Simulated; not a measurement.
Geometry relaxation, with input and output: SrTiO3 (part 1 of 3)

- system: SrTiO3 (slab, 20 atoms in the cell)
- method: DFT PBE+D3(BJ), scalar-relativistic, plane waves, PAW, no spin polarisation

The structure derives from an entry of the Crystallography Open Database. The input holds or restrains some coordinates. Figures and captions count atoms from 1; the log counts them from 0 in places.

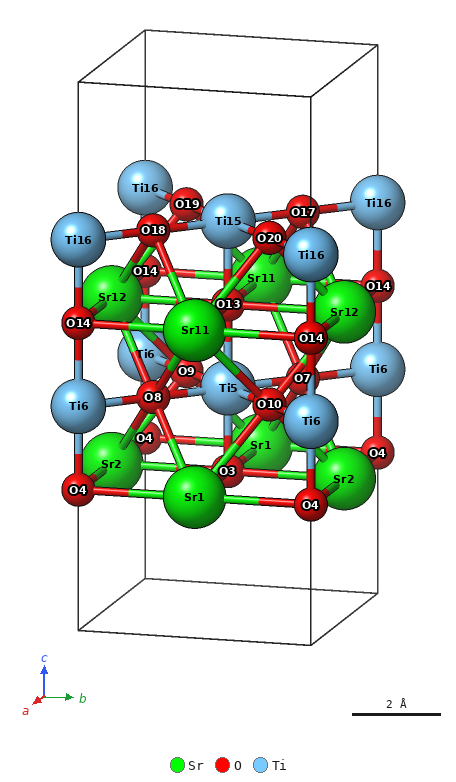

Fig. 1: The structure as given in the input (ball-and-stick view of the cell of the calculation, with the vacuum cut short, seen slightly off an axis; atoms are numbered from 1 in the order of the input). An atom can appear more than once, as a periodic image.

Summary:

```tsv
quantity	value
outcome	converged under the restraints of the input
electrons treated	160
free energy	−31017.5585 eV
vacuum level above the Fermi level, top face	4.83 eV
vacuum level above the Fermi level, bottom face	1.41 eV
Fermi energy	1.765 eV
gap on the k-point mesh	0.93 eV
final volume	699.05 Å³
vacuum level above the Fermi level (upper face)	4.83 eV
largest force (length of the vector) at the end, held atoms and coordinates included	1.635 eV/Å
hardware	4 threads of Intel Xeon @ 2.90GHz (Ice Lake), 64 GiB of memory available, shared host
wall time	64 s (CPU time 4.1 min)
peak memory	1.8 GiB
```

Notes:

The program warns: the exchange-correlation potential is rough where the density is thin.

Input:
```yaml
crystal:
  lattice:
    - [5.529309238, 0.0, 0.0]
    - [0.0, 5.529309238, 0.0]
    - [0.0, 0.0, 22.8647180862]
  atoms:
    - { symbol: Sr, position: [0.0, 0.5, 0.3717517954] }
    - { symbol: Sr, position: [0.5, 0.0, 0.3717517954] }
    - { symbol: O, position: [0.5, 0.5, 0.3717517954] }
    - { symbol: O, position: [0.0, 0.0, 0.3717517954] }
    - { symbol: Ti, position: [0.5, 0.5, 0.4572505985] }
    - { symbol: Ti, position: [0.0, 0.0, 0.4572505985] }
    - { symbol: O, position: [0.25, 0.75, 0.4572505985] }
    - { symbol: O, position: [0.75, 0.25, 0.4572505985] }
    - { symbol: O, position: [0.25, 0.25, 0.4572505985] }
    - { symbol: O, position: [0.75, 0.75, 0.4572505985] }
    - { symbol: Sr, position: [0.0, 0.5, 0.5427494015] }
    - { symbol: Sr, position: [0.5, 0.0, 0.5427494015] }
    - { symbol: O, position: [0.5, 0.5, 0.5427494015] }
    - { symbol: O, position: [0.0, 0.0, 0.5427494015] }
    - { symbol: Ti, position: [0.5, 0.5, 0.6282482046] }
    - { symbol: Ti, position: [0.0, 0.0, 0.6282482046] }
    - { symbol: O, position: [0.25, 0.75, 0.6282482046] }
    - { symbol: O, position: [0.75, 0.25, 0.6282482046] }
    - { symbol: O, position: [0.25, 0.25, 0.6282482046] }
    - { symbol: O, position: [0.75, 0.75, 0.6282482046] }
basis:
  ecutwfc: 420
kpoints:
  mp_grid: { grid: [5, 5, 1] }
hamiltonian:
  xc: pbe
  dispersion: d3bj
scf:
  occupations: { method: gaussian, width: 0.05 }
output:
  forces: true
  eigenvalues: true
  write_density: true
  write_potential: true
  elf: true
  volumetric_format: npy
relax:
  adjacent_minimum: "off"
  f_tol: 0.03
  max_steps: 70
  constraints: [{ sites: [0, 1, 2, 3, 4, 5, 6, 7, 8, 9] }]
efield:
  axis: 3
  dipole_correction: true
```

Run as:
```bash
dft run input.yaml --threads 4 --pin off --max-ram 10240MiB --backend cpu --events-out ev --progress --plain --runs-dir out
```

Output:
```
Engine: dft, x86_64-unknown-linux-gnu
Pseudopotentials: kind: paw
Pseudopotential: Sr, paw, valence charge 10, recommended cutoff 420 eV (normal), Sr.paw
Pseudopotential: O, paw, valence charge 6, recommended cutoff 420 eV (normal), O.paw
Pseudopotential: Ti, paw, valence charge 12, recommended cutoff 420 eV (normal), Ti.paw
Functional definition: PBE
  parameter kappa = 0.804
  parameter beta = 0.06672455060314922
  exchange = pbe_x(kappa = kappa, mu = beta*pi^2/3)
  correlation = pbe_c(beta = beta)
Crystal: 20 atoms, lattice volume = 699.049 Å³
Basis set: ecut = 420 eV, 13657 PW (Γ), exchange–correlation on 80×80×320 points (8 copies of the dense FFT grid, shifted against one another)
Bands: 100, of which v1, the nominal top of the filled ones, is band 80 counted from 1 (79 counted from 0)
Symmetry: 16 space group operations
Space group: P4mm (ITA 99), of the structure as read, at distance tolerance 8.9e-5 Å
k-points: 6 of 25
Non-local potential: Sr, projectors of the file, l = 0: 3, l = 1: 2, l = 2: 2
Non-local potential: O, projectors of the file, l = 0: 2, l = 1: 2, l = 2: 1
Non-local potential: Ti, projectors of the file, l = 0: 3, l = 1: 2, l = 2: 3, l = 3: 1
PAW form: soft (Blöchl's): semilocal exchange-correlation on the pseudo side does not see the compensation charge
PAW one-centre angular grid: Sr, 110 points (default); XC on 64 Gauss nodes
PAW one-centre angular grid: O, 110 points (default); XC on 64 Gauss nodes
PAW one-centre angular grid: Ti, 590 points (default); XC on 64 Gauss nodes
Initial density: superposition of atomic densities (neutral atoms: chi_scale 0, normalization atom), corrected by the library's trained network
Initial wavefunctions: pseudopotential atomic-orbital guess
Functional: x = pbe(κ = 0.804, μ = 0.2195149727645171), c = pbe(β = 0.06672455060314922)
SCF iter   1: F=—  HF=-31017.208771 eV  |F-HF|=—  |Δ(HF+E_count)|=         —  Δρ=1.50e-3  dr2=2.49e-2  ethr=1.77e-3  p=-0.469 e·Å  D=-1.21e-1 V/Å  ΔV_dip=2.78 eV  dr2_dipole=1.92e-3  V_vac-E_F(+/−)=4.34/1.57 eV  ⟨swp⟩=10.7  Hψ=3216  notcnv=0  defer=6
efield: sawtooth ramp at fractional position 0.9500 (placed from the atoms, in the widest stretch of the axis that holds none; the zero of the levels goes with the place), width 0.1000; the density the first Hamiltonian is built on has a dipole p = -0.469 e·Å; the dipole correction subtracts the counter field D = -1.21e-1 V/Å, which shifts the + side's vacuum level by +2.78 eV against the − side's; the planar-averaged density in the ramp window peaks in size at 3.3e-5 e/Å³
preconditioner: auto → Resta (q_TF=auto, 2.134 Å⁻¹)  ε∞=2.9  [insulator: Δε(μ)=0.646 eV  Ē_g=11.249 eV  σ=0.050 eV  W_gap=1.00  n_scr=110 (ndim 8)  ℏωp=15.4 eV  f_vac=0.606  D(μ)=0.00/eV (n_scr^D=0)  ε∞_Penn≈2.9  vacuum switching on, ρ_ref=9.2e-3 e/Å³]
SCF iter   2: F=—  HF=-31017.214898 eV  |F-HF|=—  |Δ(HF+E_count)|=   6.13e-3  Δρ=9.43e-4  dr2=5.03e-3  ethr=1.56e-5  p=-0.462 e·Å  D=-1.20e-1 V/Å  ΔV_dip=2.74 eV  dr2_dipole=1.28e-4  V_vac-E_F(+/−)=4.26/1.52 eV  ⟨swp⟩=3.2  Hψ=1260  notcnv=0  defer=74
SCF iter   3: F=—  HF=-31017.215255 eV  |F-HF|=—  |Δ(HF+E_count)|=   3.58e-4  Δρ=5.64e-4  dr2=2.71e-3  ethr=3.15e-6  p=-0.475 e·Å  D=-1.23e-1 V/Å  ΔV_dip=2.81 eV  dr2_dipole=2.26e-5  V_vac-E_F(+/−)=4.27/1.46 eV  ⟨swp⟩=2.0  Hψ=882  notcnv=0  defer=74
SCF iter   4: F=—  HF=-31017.215721 eV  |F-HF|=—  |Δ(HF+E_count)|=   4.66e-4  Δρ=2.22e-4  dr2=3.90e-4  ethr=1.69e-6  p=-0.482 e·Å  D=-1.25e-1 V/Å  ΔV_dip=2.85 eV  dr2_dipole=2.81e-5  V_vac-E_F(+/−)=4.25/1.40 eV  ⟨swp⟩=2.0  Hψ=811  notcnv=0  defer=73
SCF iter   5: F=—  HF=-31017.215741 eV  |F-HF|=—  |Δ(HF+E_count)|=   1.98e-5  Δρ=1.26e-4  dr2=1.15e-4  ethr=2.44e-7  p=-0.486 e·Å  D=-1.26e-1 V/Å  ΔV_dip=2.88 eV  dr2_dipole=1.94e-6  V_vac-E_F(+/−)=4.26/1.38 eV  ⟨swp⟩=2.0  Hψ=852  notcnv=0  defer=68
SCF iter   6: F=-31017.215731 eV  HF=-31017.215728 eV  |F-HF|=2.55e-6  |Δ(HF+E_count)|=   1.25e-5  Δρ=3.47e-5  dr2=8.79e-6  ethr=1.41e-8  p=-0.488 e·Å  D=-1.26e-1 V/Å  ΔV_dip=2.89 eV  dr2_dipole=7.95e-8  V_vac-E_F(+/−)=4.26/1.37 eV  ⟨swp⟩=24.3  Hψ=7287  notcnv=0
SCF 1 converged in 6 iterations: F = -31017.215731 eV  dr2 = 8.79e-6
  greatest PAW one-centre occupation: 0.999 electrons in one spin orbital (limit 2), on the Ti atom at site 5 (counted from 0), in its partial waves of l = 0
relax step   1: F+E_penalty+E_count = -31017.21573078 eV  Δ(F+E_penalty+E_count) = +0.000e0 eV  max|allowed force component| = 1.982e0 eV/Å  Δτ_max = 0.0000 Å  (6 SCF iters, dr2 threshold 2.25e-5 eV, accepted)
Initial density: handed on by an earlier stage of this run
Initial wavefunctions: those handed on with the density
iter 1 solved again at ethr=8.17e-5 eV; its pass at ethr=3.10e-3 eV (dr2=1.31e-1 eV) is discarded
SCF iter   1: F=—  HF=-31017.451960 eV  |F-HF|=—  |Δ(HF+E_count)|=         —  Δρ=3.01e-3  dr2=1.34e-1  ethr=8.17e-5  p=-0.488 e·Å  D=-1.26e-1 V/Å  ΔV_dip=2.89 eV  dr2_dipole=2.00e-2  V_vac-E_F(+/−)=4.47/1.58 eV  ⟨swp⟩=2.2  Hψ=2120  notcnv=0  defer=82
efield: sawtooth ramp at fractional position 0.9500 (handed on by an earlier solve), width 0.1000; the density the first Hamiltonian is built on has a dipole p = -0.488 e·Å; the dipole correction subtracts the counter field D = -1.26e-1 V/Å, which shifts the + side's vacuum level by +2.89 eV against the − side's; the planar-averaged density in the ramp window peaks in size at 2.3e-6 e/Å³
preconditioner: auto → Resta (q_TF=auto, 2.134 Å⁻¹)  ε∞=2.9  [insulator: Δε(μ)=1.259 eV  Ē_g=11.297 eV  σ=0.050 eV  W_gap=1.00  n_scr=110 (ndim 8)  ℏωp=15.4 eV  f_vac=0.606  D(μ)=0.00/eV (n_scr^D=0)  ε∞_Penn≈2.9  vacuum switching on, ρ_ref=9.3e-3 e/Å³]
SCF iter   2: F=—  HF=-31017.427492 eV  |F-HF|=—  |Δ(HF+E_count)|=   2.45e-2  Δρ=2.04e-3  dr2=2.28e-2  ethr=8.17e-5  p=-0.422 e·Å  D=-1.09e-1 V/Å  ΔV_dip=2.50 eV  dr2_dipole=3.71e-4  V_vac-E_F(+/−)=4.33/1.83 eV  ⟨swp⟩=4.0  Hψ=924  notcnv=0  defer=83
SCF iter   3: F=—  HF=-31017.424530 eV  |F-HF|=—  |Δ(HF+E_count)|=   2.96e-3  Δρ=1.35e-3  dr2=1.27e-2  ethr=1.43e-5  p=-0.434 e·Å  D=-1.12e-1 V/Å  ΔV_dip=2.57 eV  dr2_dipole=1.47e-4  V_vac-E_F(+/−)=4.36/1.79 eV  ⟨swp⟩=2.0  Hψ=1034  notcnv=0  defer=88
SCF iter   4: F=—  HF=-31017.423093 eV  |F-HF|=—  |Δ(HF+E_count)|=   1.44e-3  Δρ=4.96e-4  dr2=1.58e-3  ethr=7.91e-6  p=-0.433 e·Å  D=-1.12e-1 V/Å  ΔV_dip=2.56 eV  dr2_dipole=6.18e-5  V_vac-E_F(+/−)=4.38/1.82 eV  ⟨swp⟩=2.0  Hψ=801  notcnv=0  defer=88
SCF iter   5: F=—  HF=-31017.423126 eV  |F-HF|=—  |Δ(HF+E_count)|=   3.31e-5  Δρ=2.40e-4  dr2=4.42e-4  ethr=9.89e-7  p=-0.437 e·Å  D=-1.13e-1 V/Å  ΔV_dip=2.59 eV  dr2_dipole=1.24e-8  V_vac-E_F(+/−)=4.40/1.81 eV  ⟨swp⟩=2.0  Hψ=843  notcnv=0  defer=88
SCF iter   6: F=-31017.423116 eV  HF=-31017.423111 eV  |F-HF|=4.27e-6  |Δ(HF+E_count)|=   1.42e-5  Δρ=8.24e-5  dr2=4.42e-5  ethr=6.25e-8  p=-0.438 e·Å  D=-1.13e-1 V/Å  ΔV_dip=2.59 eV  dr2_dipole=1.14e-6  V_vac-E_F(+/−)=4.40/1.81 eV  ⟨swp⟩=23.2  Hψ=7500  notcnv=0
SCF 2 converged in 6 iterations: F = -31017.423116 eV  dr2 = 4.42e-5
relax step   2: F+E_penalty+E_count = -31017.42311576 eV  Δ(F+E_penalty+E_count) = -2.074e-1 eV  max|allowed force component| = 1.995e0 eV/Å  Δτ_max = 0.1959 Å  (6 SCF iters, dr2 threshold 1.00e-4 eV, accepted)
SCF iter   1: F=—  HF=-31017.548437 eV  |F-HF|=—  |Δ(HF+E_count)|=         —  Δρ=1.05e-2  dr2=2.31e0  ethr=5.45e-4  p=-0.438 e·Å  D=-1.13e-1 V/Å  ΔV_dip=2.59 eV  dr2_dipole=4.00e-1  V_vac-E_F(+/−)=4.50/1.91 eV  ⟨swp⟩=5.3  Hψ=1783  notcnv=0  defer=69
efield: sawtooth ramp at fractional position 0.9500 (handed on by an earlier solve), width 0.1000; the density the first Hamiltonian is built on has a dipole p = -0.438 e·Å; the dipole correction subtracts the counter field D = -1.13e-1 V/Å, which shifts the + side's vacuum level by +2.59 eV against the − side's; the planar-averaged density in the ramp window peaks in size at 4.2e-6 e/Å³
preconditioner: auto → Resta (q_TF=auto, 2.134 Å⁻¹)  ε∞=2.8  [insulator: Δε(μ)=1.497 eV  Ē_g=11.511 eV  σ=0.050 eV  W_gap=1.00  n_scr=110 (ndim 8)  ℏωp=15.4 eV  f_vac=0.610  D(μ)=0.00/eV (n_scr^D=0)  ε∞_Penn≈2.8  vacuum switching on, ρ_ref=9.6e-3 e/Å³]
SCF iter   2: F=—  HF=-31017.072287 eV  |F-HF|=—  |Δ(HF+E_count)|=   4.76e-1  Δρ=6.89e-3  dr2=4.10e-1  ethr=5.45e-4  p=-0.765 e·Å  D=-1.98e-1 V/Å  ΔV_dip=4.53 eV  dr2_dipole=4.98e-2  V_vac-E_F(+/−)=5.46/0.93 eV  ⟨swp⟩=3.3  Hψ=1166  notcnv=0  defer=82
preconditioner: auto → LDOS  [metal: Δε(μ)=0.016 eV  Ē_g=11.511 eV  σ=0.050 eV  W_gap=0.18  n_scr=110 (ndim 8)  ℏωp=15.4 eV  f_vac=0.610  D(μ)=1.76/eV (n_scr^D=4)  β→1.0]
SCF iter   3: F=—  HF=-31017.076565 eV  |F-HF|=—  |Δ(HF+E_count)|=   4.28e-3  Δρ=7.61e-3  dr2=4.85e-1  ethr=2.56e-4  p=-0.686 e·Å  D=-1.77e-1 V/Å  ΔV_dip=4.06 eV  dr2_dipole=2.95e-2  V_vac-E_F(+/−)=5.21/1.15 eV  ⟨swp⟩=2.5  Hψ=1210  notcnv=0  defer=78
SCF iter   4: F=—  HF=-31016.991353 eV  |F-HF|=—  |Δ(HF+E_count)|=   8.52e-2  Δρ=1.36e-3  dr2=1.87e-2  ethr=2.56e-4  p=-0.720 e·Å  D=-1.86e-1 V/Å  ΔV_dip=4.26 eV  dr2_dipole=5.48e-3  V_vac-E_F(+/−)=5.41/1.14 eV  ⟨swp⟩=2.7  Hψ=917  notcnv=0  defer=78
SCF iter   5: F=—  HF=-31016.986895 eV  |F-HF|=—  |Δ(HF+E_count)|=   4.46e-3  Δρ=6.04e-4  dr2=4.93e-3  ethr=1.17e-5  p=-0.734 e·Å  D=-1.90e-1 V/Å  ΔV_dip=4.34 eV  dr2_dipole=1.56e-3  V_vac-E_F(+/−)=5.46/1.11 eV  ⟨swp⟩=2.2  Hψ=845  notcnv=0  defer=79
SCF iter   6: F=—  HF=-31016.986346 eV  |F-HF|=—  |Δ(HF+E_count)|=   5.49e-4  Δρ=4.51e-4  dr2=1.85e-3  ethr=3.08e-6  p=-0.744 e·Å  D=-1.93e-1 V/Å  ΔV_dip=4.41 eV  dr2_dipole=2.64e-4  V_vac-E_F(+/−)=5.49/1.08 eV  ⟨swp⟩=2.0  Hψ=753  notcnv=0  defer=79
SCF iter   7: F=—  HF=-31016.986057 eV  |F-HF|=—  |Δ(HF+E_count)|=   2.90e-4  Δρ=7.51e-5  dr2=6.92e-5  ethr=1.16e-6  p=-0.749 e·Å  D=-1.94e-1 V/Å  ΔV_dip=4.43 eV  dr2_dipole=1.13e-5  V_vac-E_F(+/−)=5.50/1.07 eV  ⟨swp⟩=2.2  Hψ=851  notcnv=0  defer=78
SCF iter   8: F=-31016.986030 eV  HF=-31016.986056 eV  |F-HF|=2.56e-5  |Δ(HF+E_count)|=   8.32e-7  Δρ=5.02e-5  dr2=3.06e-5  ethr=4.32e-8  p=-0.749 e·Å  D=-1.94e-1 V/Å  ΔV_dip=4.43 eV  dr2_dipole=8.82e-6  V_vac-E_F(+/−)=5.50/1.07 eV  ⟨swp⟩=26.8  Hψ=8225  notcnv=0
SCF 3 converged in 8 iterations: F = -31016.986030 eV  dr2 = 3.06e-5
relax step   3: F+E_penalty+E_count = -31016.98603023 eV  Δ(F+E_penalty+E_count) = +4.371e-1 eV  max|allowed force component| = 4.742e0 eV/Å  Δτ_max = 0.1296 Å  (8 SCF iters, dr2 threshold 1.00e-4 eV, rejected (line search))
iter 1 solved again at ethr=8.14e-4 eV; its pass at ethr=3.10e-3 eV (dr2=1.30e0 eV) is discarded
```
